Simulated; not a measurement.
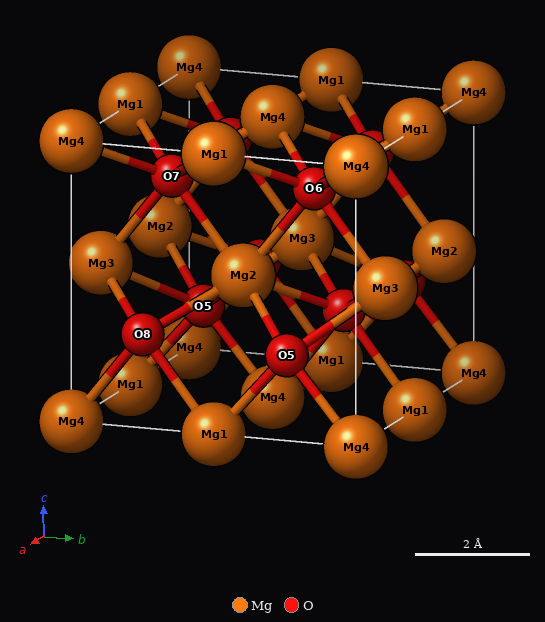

The structure as given in the input (ball-and-stick view of the cell 2 times as large as that of the calculation, set on its symmetry axes, seen slightly off an axis; atoms are numbered from 1 in the order of the input).

## Two runs on MgO

System: MgO (Cm, 8 atoms in the cell).
Method of run A: DFT PBE, scalar-relativistic, plane waves, PAW, no spin polarisation.

The structure derives from a Materials Project entry. Text and figures count atoms from 1; the logs count them from 0 in places.

**Input, run A**
```yaml
crystal:
  lattice:
    - [1.468862238, 2.5441440255, 2.6797873418]
    - [-1.468862238, -2.5441440255, 2.6797873418]
    - [4.4065867139, -2.5441440255, 0.0]
  atoms:
    - { symbol: Mg, position: [0.5, 0.5, 0.0] }
    - { symbol: Mg, position: [0.25, 0.75, 0.5] }
    - { symbol: Mg, position: [0.75, 0.25, 0.5] }
    - { symbol: Mg, position: [0.0, 0.0, 0.0] }
    - { symbol: O, position: [0.732980024, 0.767019976, 0.2992933814] }
    - { symbol: O, position: [0.5, 1.0, 0.8333333333] }
    - { symbol: O, position: [0.0, 0.5, 0.8333333333] }
    - { symbol: O, position: [0.25, 0.25, 0.3333333333] }
basis:
  ecutwfc: 420
kpoints:
  mp_grid: { grid: [6, 6, 6] }
hamiltonian:
  xc: pbe
scf:
  occupations: { method: gaussian, width: 0.05 }
output:
  forces: true
  stress: true
  eigenvalues: true
```

Command:
```bash
dft run input.yaml --threads 1 --pin off --max-ram 2560MiB --backend cpu --events-out ev --progress --plain --runs-dir out
```

Hardware: 1 thread of Intel Xeon (Granite Rapids), 32 GiB of memory available, shared host.

**Output, shortened to warnings, some set-up lines, iterations and results (run A)**
```
Basis set: ecut = 420 eV, 1581 PW (Γ), exchange–correlation on 54×54×72 points (8 copies of the dense FFT grid, shifted against one another)
Symmetry: 2 space group operations
k-points: 68 of 216 (time reversal used)
Initial density: superposition of atomic densities (neutral atoms: chi_scale 0, normalization atom), corrected by the library's trained network
[...]
SCF iter   1: F=—  HF=-9973.689953 eV  |F-HF|=—  |Δ(HF+E_count)|=         —  Δρ=1.90e-3  dr2=2.46e-3  ethr=1.77e-3  ⟨swp⟩=6.9  Hψ=12016  notcnv=0  defer=9
SCF iter   2: F=—  HF=-9973.689931 eV  |F-HF|=—  |Δ(HF+E_count)|=   2.20e-5  Δρ=8.52e-4  dr2=2.86e-4  ethr=3.84e-6  ⟨swp⟩=2.2  Hψ=4628  notcnv=0  defer=31
SCF iter   3: F=—  HF=-9973.690281 eV  |F-HF|=—  |Δ(HF+E_count)|=   3.50e-4  Δρ=4.13e-4  dr2=8.52e-5  ethr=4.46e-7  ⟨swp⟩=2.0  Hψ=2884  notcnv=0
SCF iter   4: F=—  HF=-9973.690331 eV  |F-HF|=—  |Δ(HF+E_count)|=   4.92e-5  Δρ=4.87e-5  dr2=1.28e-6  ethr=1.33e-7  ⟨swp⟩=2.1  Hψ=3687  notcnv=0
SCF iter   5: F=—  HF=-9973.690331 eV  |F-HF|=—  |Δ(HF+E_count)|=   5.92e-7  Δρ=2.73e-5  dr2=4.14e-7  ethr=1.99e-9  ⟨swp⟩=2.5  Hψ=4047  notcnv=0
SCF iter   6: F=-9973.690331 eV  HF=-9973.690331 eV  |F-HF|=1.75e-8  |Δ(HF+E_count)|=   1.20e-8  Δρ=8.28e-6  dr2=3.89e-8  ethr=1.56e-10  ⟨swp⟩=5.8  Hψ=9405  notcnv=0
SCF 1 converged in 6 iterations: F = -9973.690331 eV  dr2 = 3.89e-8
SCF converged after 6 iterations
Free energy (F): -9973.690331 eV
Harris-Foulkes:  -9973.690331 eV  (|F-HF|=1.75e-8)
Internal energy: -9973.690331 eV  (E = F + TS)
E sigma→0 (E₀):  -9973.690331 eV
Fermi energy:    9.407871 eV
--- Per-component energies (eV) ---
  E_band       = -1224.736436
  E_kinetic    = 1017.753031
  E_local      = -6647.943259  (includes V_loc(G=0)·N_el)
  E_nonlocal   = 571.418081
  E_hartree    = 2311.362551
  E_xc         = -419.253996
  E_vxc        = -537.140602  (∫ρ·V_xc dr)
  E_paw        = -1800.459376  (= ΣΔE_a)
  E_vpaw       = -251.559636  (= ΣTr[D̂ρ^β])
  E_aug_tail   = 0.009769  (compensation charges beyond the density's cutoff)
  E_ewald      = -5006.577132
  E_smearing   = -0.000000  (= −TS)
  E_closure    = 0.000000  (closes the sum)
  Σ components = -9973.690331   (vs F -9973.690331, Δ=0.00e0)
--- Forces (eV/Å), atoms counted from 1 ---
  atom   1  Mg    -0.18993134     0.07089456    -0.10468391
  atom   2  Mg    -0.16850064     0.06332541     0.11026792
  atom   3  Mg    -0.16850064     0.06332541    -0.11026792
  atom   4  Mg    -0.18993134     0.07089456     0.10468391
  atom   5  O      1.63140470    -0.29736618     0.00000000
  atom   6  O     -0.58172587     0.22028385    -0.00000000
  atom   7  O     -0.43752844     0.18459977    -0.00000000
  atom   8  O      0.10471392    -0.37595218     0.00000000
  max |Σ_I F_I| component: 5.19e-6 eV/Å
--- Stress (GPa, compression-positive) ---
        1.247704      -0.063923      -0.000000
       -0.063923       0.532335      -0.000000
       -0.000000      -0.000000       0.539745
  P = ⅓ Tr σ = 0.7733 GPa (7.733 kbar)
```

For run B the input was changed thus:
```diff
-    - { symbol: O, position: [0.732980024, 0.767019976, 0.2992933814] }
+    - { symbol: O, position: [0.7159600481, 0.7840399519, 0.2652534294] }
+  mixing: { preconditioner: resta }
```

What does this change do to the results?

With the same functional and potentials, run B lies 64.2 meV per atom higher. The gap on the mesh goes from 2.99 to 2.72 eV. The pressure goes from 0.77 to 3.17 GPa. The largest force goes from 1.658 to 3.764 eV/Å. The SCF takes 7 iterations against 6.

**Output, shortened to warnings, some set-up lines, iterations and results (run B)**
```
Basis set: ecut = 420 eV, 1581 PW (Γ), exchange–correlation on 54×54×72 points (8 copies of the dense FFT grid, shifted against one another)
Symmetry: 2 space group operations
k-points: 68 of 216 (time reversal used)
Initial density: superposition of atomic densities (neutral atoms: chi_scale 0, normalization atom), corrected by the library's trained network
[...]
SCF iter   1: F=—  HF=-9973.176243 eV  |F-HF|=—  |Δ(HF+E_count)|=         —  Δρ=1.84e-3  dr2=2.02e-3  ethr=1.77e-3  ⟨swp⟩=6.9  Hψ=12071  notcnv=0  defer=11
SCF iter   2: F=—  HF=-9973.176308 eV  |F-HF|=—  |Δ(HF+E_count)|=   6.56e-5  Δρ=9.30e-4  dr2=3.66e-4  ethr=3.15e-6  ⟨swp⟩=2.1  Hψ=4673  notcnv=0  defer=55
SCF iter   3: F=—  HF=-9973.176658 eV  |F-HF|=—  |Δ(HF+E_count)|=   3.50e-4  Δρ=3.90e-4  dr2=9.38e-5  ethr=5.71e-7  ⟨swp⟩=2.0  Hψ=3220  notcnv=0  defer=15
SCF iter   4: F=—  HF=-9973.176687 eV  |F-HF|=—  |Δ(HF+E_count)|=   2.86e-5  Δρ=1.21e-4  dr2=9.72e-6  ethr=1.47e-7  ⟨swp⟩=2.0  Hψ=3541  notcnv=0  defer=15
SCF iter   5: F=—  HF=-9973.176685 eV  |F-HF|=—  |Δ(HF+E_count)|=   1.53e-6  Δρ=4.14e-5  dr2=1.11e-6  ethr=1.52e-8  ⟨swp⟩=2.0  Hψ=3520  notcnv=0  defer=15
SCF iter   6: F=—  HF=-9973.176685 eV  |F-HF|=—  |Δ(HF+E_count)|=   2.93e-7  Δρ=1.26e-5  dr2=1.12e-7  ethr=1.74e-9  ⟨swp⟩=2.9  Hψ=4323  notcnv=0  defer=15
SCF iter   7: F=-9973.176685 eV  HF=-9973.176685 eV  |F-HF|=3.33e-10  |Δ(HF+E_count)|=   1.29e-8  Δρ=4.43e-6  dr2=1.51e-8  ethr=1.56e-10  ⟨swp⟩=8.0  Hψ=9985  notcnv=0
SCF 1 converged in 7 iterations: F = -9973.176685 eV  dr2 = 1.51e-8
SCF converged after 7 iterations
Free energy (F): -9973.176685 eV
Harris-Foulkes:  -9973.176685 eV  (|F-HF|=3.33e-10)
Internal energy: -9973.176685 eV  (E = F + TS)
E sigma→0 (E₀):  -9973.176685 eV
Fermi energy:    9.427508 eV
--- Per-component energies (eV) ---
  E_band       = -1223.575933
  E_kinetic    = 1018.717186
  E_local      = -6677.478084  (includes V_loc(G=0)·N_el)
  E_nonlocal   = 571.653246
  E_hartree    = 2326.007198
  E_xc         = -419.472086
  E_vxc        = -537.439258  (∫ρ·V_xc dr)
  E_paw        = -1800.271193  (= ΣΔE_a)
  E_vpaw       = -251.054726  (= ΣTr[D̂ρ^β])
  E_aug_tail   = 0.009722  (compensation charges beyond the density's cutoff)
  E_ewald      = -4992.342675
  E_smearing   = -0.000000  (= −TS)
  E_closure    = 0.000000  (closes the sum)
  Σ components = -9973.176685   (vs F -9973.176685, Δ=0.00e0)
--- Forces (eV/Å), atoms counted from 1 ---
  atom   1  Mg    -0.63101371     0.39161671    -0.53826819
  atom   2  Mg    -0.17557780     0.15851572     0.29801794
  atom   3  Mg    -0.17557780     0.15851572    -0.29801794
  atom   4  Mg    -0.63101371     0.39161671     0.53826819
  atom   5  O      3.57531460    -1.17751734     0.00000000
  atom   6  O     -1.36457405     0.42346972    -0.00000000
  atom   7  O     -0.76351804     0.37527385    -0.00000000
  atom   8  O      0.16594795    -0.72148739     0.00000000
  max |Σ_I F_I| component: 1.25e-5 eV/Å
--- Stress (GPa, compression-positive) ---
        4.701016      -0.464003      -0.000000
       -0.464003       2.248949      -0.000000
       -0.000000      -0.000000       2.563114
  P = ⅓ Tr σ = 3.1710 GPa (31.710 kbar)
```

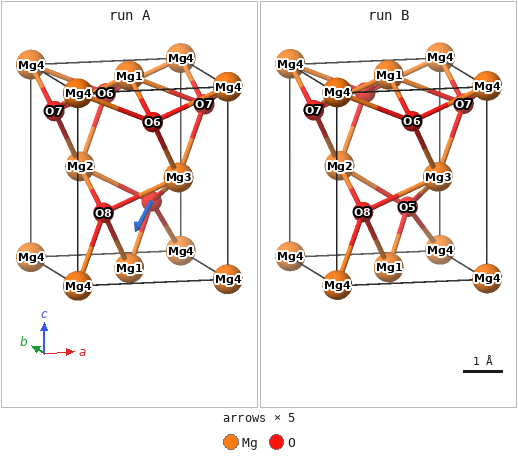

The two input geometries at one scale (ball-and-stick view of the cell of the calculation, seen slightly off an axis). The blue arrows on the first give the shifts of the atoms relative to the cell, magnified 5 times. The largest move is that of O5, 0.20 Å. Mg stays in place. The lattice vectors keep their values. Among the contacts that change: Mg2–O5 2.302 → 2.451 Å, Mg1–O5 2.031 → 1.912 Å.

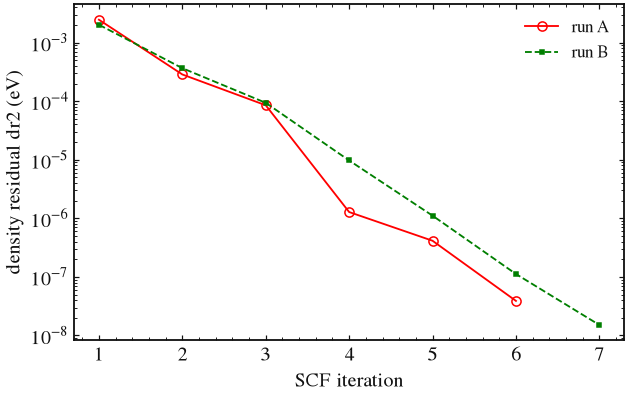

Convergence of the two runs: density residual dr2 against the SCF iteration. Run A takes 6 iterations in all, and run B takes 7.

**The two runs side by side**

| quantity | run A | run B |
| --- | --- | --- |
| outcome | converged | converged |
| free energy per atom (eV) | −1246.7113 | −1246.6471 |
| gap on the mesh (eV) | 2.99 | 2.72 |
| pressure (GPa) | 0.77 | 3.17 |
| largest force (eV/Å) | 1.658 | 3.764 |
| SCF iterations | 6 | 7 |
| irreducible k-points | 68 | 68 |
| plane waves at Γ | 1581 | 1581 |
| wall time (shared host) | 7.7 s | 7.9 s |
